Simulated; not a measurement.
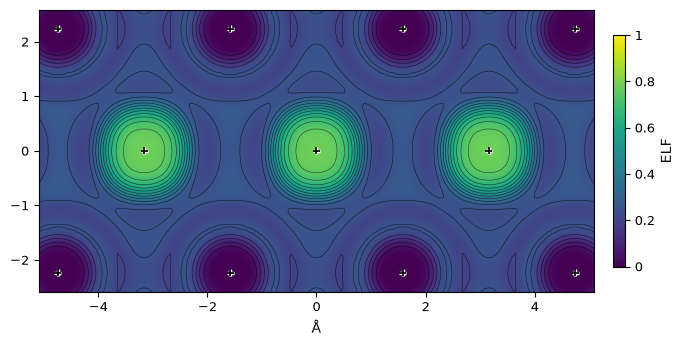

The ELF on a plane through atoms (crosses mark nuclei in the plane).

These are results of DFT LDA, scalar-relativistic, plane waves, PAW, not measurements.

Candidates:
A. CsH, a = 6.10 Å, b = 6.10 Å, c = 6.10 Å, α = 90.00°, β = 90.00°, γ = 90.00°. Space group Fm-3m.
B. InRh, a = 3.16 Å, b = 3.16 Å, c = 3.16 Å, α = 90.00°, β = 90.00°, γ = 90.00°. Space group Pm-3m; computed without spin polarisation.

> Which system is this?

Candidate B: InRh on the (11̄0) plane of the conventional cell, which holds In and Rh. In–Rh (2.74 Å): the ELF is about 0.25 at the midpoint; no shared electron pair shows on this line.

Of two timed runs behind this (LDA cell relaxation; inputs of 2 atoms), the shorter needed 7.5 s of wall time and the longer 25 s, on one thread of Arm Neoverse V1. The hosts were shared with other jobs. The program was a development build.
